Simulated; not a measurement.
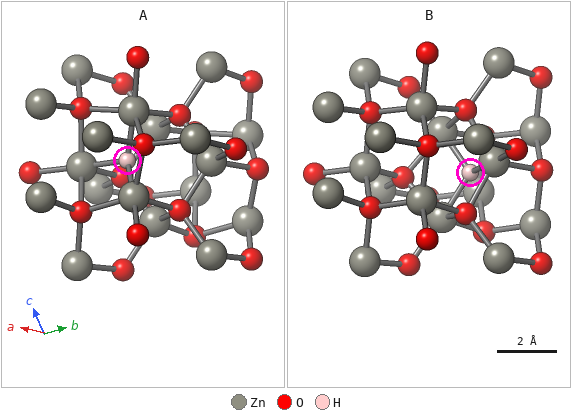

The two relaxed end points of a path for a defect cell of composition Zn$_{6}$HO$_{6}$ (cell charge −1) (13 atoms in the cell). The picture is a ball-and-stick view of the atoms within 4.9 Å of the middle of the path, seen from a free direction. The moving atom is ringed, with any periodic copies. Bonds to atoms that aren't drawn are left out.

All numbers below come from DFT PBE, scalar-relativistic, plane waves, PAW.

Input file:
```yaml
crystal:
  lattice:
    - [0.0, 0.0, -5.2932332271]
    - [1.0e-10, 5.6800714933, 0.0]
    - [4.9190862085, -2.8400357467, 0.0]
  atoms:
    - { symbol: Zn, position: [0.5004096162, 0.3054900222, 0.305484997] }
    - { symbol: Zn, position: [0.5004096404, 0.6945099921, -5.0085e-06] }
    - { symbol: Zn, position: [0.5004050388, 1.78e-08, 0.6945056435] }
    - { symbol: Zn, position: [0.9983861214, 0.33180117, 1.18343e-05] }
    - { symbol: Zn, position: [0.9983861396, 0.6681987325, 0.6682106785] }
    - { symbol: Zn, position: [0.998382386, -1.09e-07, 0.3318089899] }
    - { symbol: O, position: [0.1134987196, 0.3379162837, 0.3379206936] }
    - { symbol: O, position: [0.1134987393, 0.662083602, 4.3885e-06] }
    - { symbol: O, position: [0.113493092, -1.78e-08, 0.6620956717] }
    - { symbol: O, position: [0.6288751345, 0.3686306754, -4.3885e-06] }
    - { symbol: O, position: [0.628875156, 0.6313693566, 0.6313649282] }
    - { symbol: O, position: [0.6288832504, 3.63e-08, 0.3686225197] }
    - { symbol: H, position: [0.4053263114, -3.37e-08, -6.7728e-06] }
total_charge: -1
basis:
  ecutwfc: 420
  xc_grid: 2
kpoints:
  mp_grid: { grid: [3, 3, 3], shift: [0.0, 0.0, 0.0] }
hamiltonian:
  xc: pbe
scf:
  occupations: { method: gaussian, width: 0.02 }
output:
  forces: true
neb:
  images: 5
  f_tol: 0.05
  max_iterations: 70
  order_check: false
  final_atoms:
    - { symbol: Zn, position: [0.498382386, 0.3318089899, 0.3318090988] }
    - { symbol: Zn, position: [0.4983861396, 0.6682106785, 1.1946e-05] }
    - { symbol: Zn, position: [0.4983861214, 1.18343e-05, 0.6682106643] }
    - { symbol: Zn, position: [1.0004096162, 0.305484997, -5.0252e-06] }
    - { symbol: Zn, position: [1.0004050388, 0.6945056435, 0.6945056257] }
    - { symbol: Zn, position: [1.0004096404, -5.0085e-06, 0.3054849993] }
    - { symbol: O, position: [0.1288832504, 0.3686225197, 0.3686224833] }
    - { symbol: O, position: [0.128875156, 0.6313649282, -4.4284e-06] }
    - { symbol: O, position: [0.1288751345, -4.3885e-06, 0.6313649361] }
    - { symbol: O, position: [0.6134987196, 0.3379206936, 4.4099e-06] }
    - { symbol: O, position: [0.613493092, 0.6620956717, 0.6620956896] }
    - { symbol: O, position: [0.6134987393, 4.3885e-06, 0.3379207865] }
    - { symbol: H, position: [-0.0946736886, -6.7728e-06, -6.7391e-06] }
```

Launched with:
```bash
dft run input.yaml --threads 4 --pin off --max-ram 10240MiB --backend cpu --events-out ev --progress --plain --runs-dir out
```

> Predict the minimum-energy path and its barrier.

The two ends have the same energy, and the highest point, image 3, lies 0.42 eV above the start. The H atom travels furthest, 2.65 Å from end to end, along −a, on a straight line. At the highest image its nearest neighbour (Zn) is 1.99 Å away, against 1.81 Å at the start, and the surrounding atoms stand up to 0.16 Å off the mean of their end positions. The band converged in 6 iterations, with a climbing image at the top.

Energies of the converged images:

| image | path (Å) | E (eV) |
| --- | --- | --- |
| 0 | 0.00 | 0.000 |
| 1 | 0.41 | 0.121 |
| 2 | 0.83 | 0.339 |
| 3 | 1.24 | 0.424 |
| 4 | 1.77 | 0.349 |
| 5 | 2.31 | 0.166 |
| 6 | 2.84 | 0.000 |

The geometry at the top of the path:

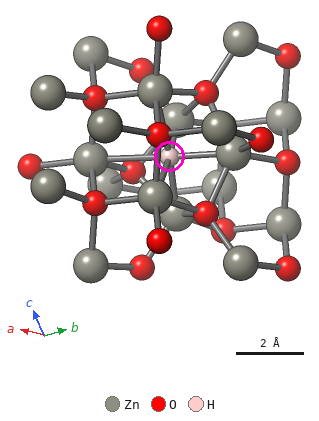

Limits of the set-up: the periodic images lie only 5.3 Å apart, so the values are limited by the cell's size; the cell is charged, on a uniform background, and energies carry no finite-size correction.

The run took 2.8 min on 4 threads of AMD EPYC 7R43 64-Core Processor (Zen 3) (shared host), peak memory 1.2 GiB.
